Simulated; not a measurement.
A series of calculations on TiZn$_{3}$

## 1. Relaxation

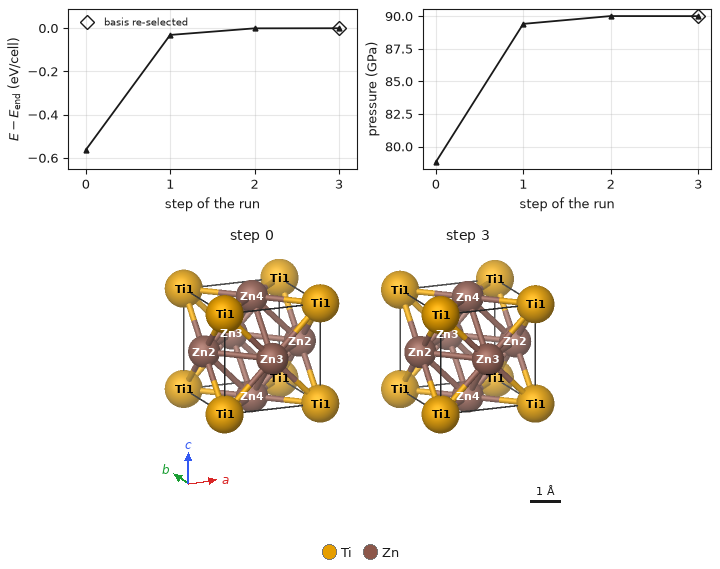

First and last geometry of a relaxation of solid TiZn$_{3}$ (set up in Pm-3m), with the history of the run. The picture is a ball-and-stick view of the cell of the calculation, seen slightly off an axis.

Case: relaxed at 90 GPa.

Computed with DFT r2SCAN, scalar-relativistic, plane waves, PAW.

Input file:
```yaml
crystal:
  lattice:
    - [3.4727689674, 0.0, 0.0]
    - [0.0, 3.4727689674, 0.0]
    - [0.0, 0.0, 3.4727689674]
  atoms:
    - { symbol: Ti, position: [0.0, 0.0, 0.0] }
    - { symbol: Zn, position: [0.0, 0.5, 0.5] }
    - { symbol: Zn, position: [0.5, 0.0, 0.5] }
    - { symbol: Zn, position: [0.5, 0.5, 0.0] }
basis:
  ecutwfc: 500
kpoints:
  mp_grid: { grid: [12, 12, 12] }
hamiltonian:
  xc: r2scan
scf:
  occupations: { method: gaussian, width: 0.1 }
output:
  forces: true
  stress: true
  eigenvalues: true
relax:
  adjacent_minimum: "off"
  f_tol: 0.008
  max_steps: 50
  cell: { stress_tol: 0.08, p_target: 90.0 }
```

Run as
```bash
dft run input.yaml --threads 1 --pin off --max-ram 2560MiB --backend cpu --events-out ev --progress --plain --runs-dir out
```

**Read the history and describe the run.**

It converged. The atoms keep their places relative to the cell (all moves are under 0.005 Å). The drawn cell changes as follows: a = b = c 3.473 → 3.443 Å (−0.9 %); the volume changes by −2.6 %. Near-neighbour distances that change, for instance: Ti1–Zn2 2.456 → 2.435 Å, Zn2–Zn3 2.456 → 2.435 Å. The space group stays Pm-3m (No. 221). Over 2 accepted moves (3 points after the start) the energy rises by 0.563 eV per cell of the calculation. With the target pressure of 90 GPa, the enthalpy E + pV changes by −38.1 meV per cell of the calculation. All forces vanish by symmetry, so only the cell relaxes. Pressure: 78.80 GPa at the start and 90.01 GPa at the end. At 1 point the geometry stayed and the basis and grid were re-selected for the new cell (energy shift of 0.5 meV per cell of the calculation at most each time). The run took 71 s on 1 thread of Arm Neoverse V1, on a shared host, peak memory 0.5 GiB.

## 2. Relaxation

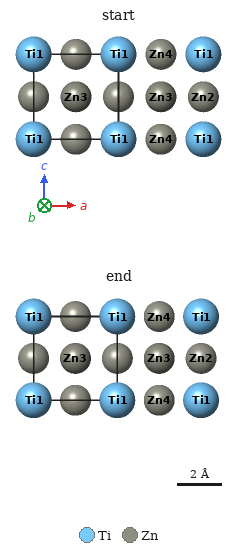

The structure of a crystal of TiZn$_{3}$ (set up in Pm-3m) before (top) and after (bottom) a relaxation, at one scale.

A spheres-only model of the cell of the calculation, repeated 2 × 1 × 1 with one cell outlined, seen along the b axis.

Method: DFT r2SCAN, scalar-relativistic, plane waves, PAW.

The input:
```yaml
crystal:
  lattice:
    - [3.9322, 0.0, 0.0]
    - [0.0, 3.9322, 0.0]
    - [0.0, 0.0, 3.9322]
  atoms:
    - { symbol: Ti, position: [0.0, 0.0, 0.0] }
    - { symbol: Zn, position: [0.0, 0.5, 0.5] }
    - { symbol: Zn, position: [0.5, 0.0, 0.5] }
    - { symbol: Zn, position: [0.5, 0.5, 0.0] }
basis:
  ecutwfc: 500
kpoints:
  mp_grid: { grid: [10, 10, 10] }
hamiltonian:
  xc: r2scan
scf:
  occupations: { method: gaussian, width: 0.1 }
output:
  forces: true
  stress: true
  eigenvalues: true
relax:
  adjacent_minimum: "off"
  f_tol: 0.005
  max_steps: 80
  cell: { stress_tol: 0.05 }
```

Launched with:
```bash
dft run input.yaml --threads 1 --pin off --max-ram 2560MiB --backend cpu --events-out ev --progress --plain --runs-dir out
```

Q: Summarise the run.

A: No atom moves by more than 0.005 Å relative to the cell. The drawn cell changes as follows: a = b = c 3.932 → 3.879 Å (−1.4 %); the volume changes by −4.0 %. Some distances before and after: Ti1–Zn2 2.780 → 2.743 Å, Zn2–Zn3 2.780 → 2.743 Å. The space group stays Pm-3m (No. 221). The energy falls by 8.5 meV per atom in 3 accepted moves (4 points after the start). All forces vanish by symmetry, so only the cell relaxes. The pressure goes from −4.24 to −0.02 GPa. The SCF was repeated once at an unchanged geometry on a basis and grid sized afresh for the cell, which shifted the energy by 0.2 meV per atom at most.

## 3. A change

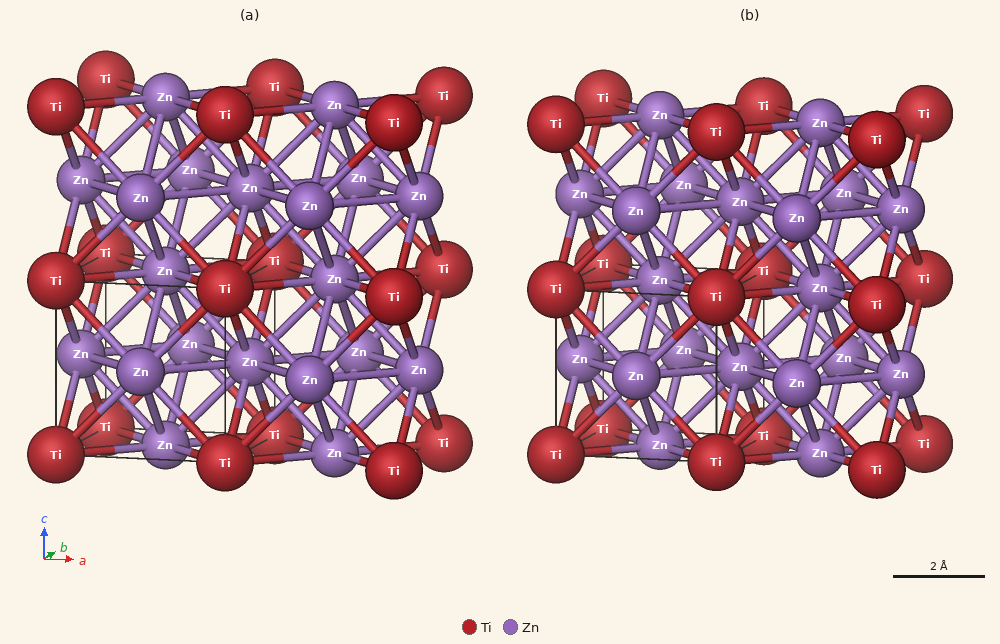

Left: crystalline TiZn$_{3}$ (set up in Pm-3m). Right: the same structure after one change, at the same scale. The picture is a ball-and-stick view of the cell of the calculation, repeated 2 × 1 × 2 with one cell outlined, seen slightly off an axis.

Method: DFT r2SCAN, scalar-relativistic, plane waves, PAW. Settings: plane-wave cutoff 500 eV; occupations gaussian; smearing width 0.1 eV; no spin polarisation. The k-mesh is chosen for each cell (10×10×10, 12×12×12).

The crystal is put under a hydrostatic pressure of 25 GPa. Cell and atoms are relaxed at that pressure.

Q: And its effect?

A: The energy rises by 141 meV per atom. (The two runs use different k-meshes.) Pressure: 0.0 GPa before, 25.1 GPa after. The drawn cell changes as follows: a = b = c 3.879 → 3.682 Å (−5.1 %); the volume changes by −14.5 %. No atom moves by more than 0.005 Å relative to the cell. Some distances before and after: Ti–Zn 2.743 → 2.603 Å, Zn–Zn 2.743 → 2.603 Å. The space group stays Pm-3m (No. 221).

## 4. Series

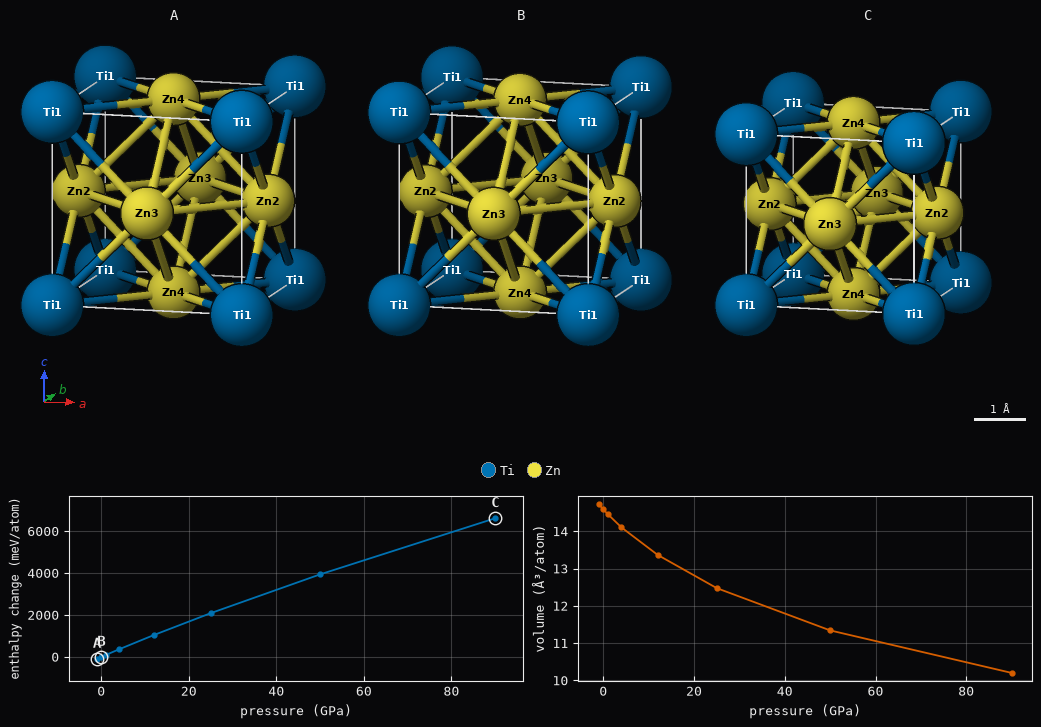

Members of a series of calculations on crystalline TiZn3 (set up in Pm-3m), marked on the first curve. Style: ball-and-stick. Shown: the cell of the calculation, slightly off an axis.

The calculation used an electronic-structure code, DFT r2SCAN, scalar-relativistic, plane waves, PAW. Settings: plane-wave cutoff 500 eV; occupations gaussian; smearing width 0.1 eV; no spin polarisation. The k-mesh is chosen for each cell (10×10×10, 12×12×12).

> Describe the series.

The structure is relaxed at several pressures. A (pressure −1.0 GPa): enthalpy change −91.4 meV/atom, volume 14.73 Å³ per atom. B (pressure 0.0 GPa): enthalpy change 0.0 meV/atom, volume 14.59 Å³ per atom. C (pressure 90.0 GPa): enthalpy change 6618 meV/atom, volume 10.20 Å³ per atom. The rest compares A with C. The volume changes by −30.7 %, with a = b = c 3.891 → 3.443 Å (−11.5 %). Near-neighbour distances before and after: Ti–Zn 2.751 → 2.435 Å, Zn–Zn 2.751 → 2.435 Å.
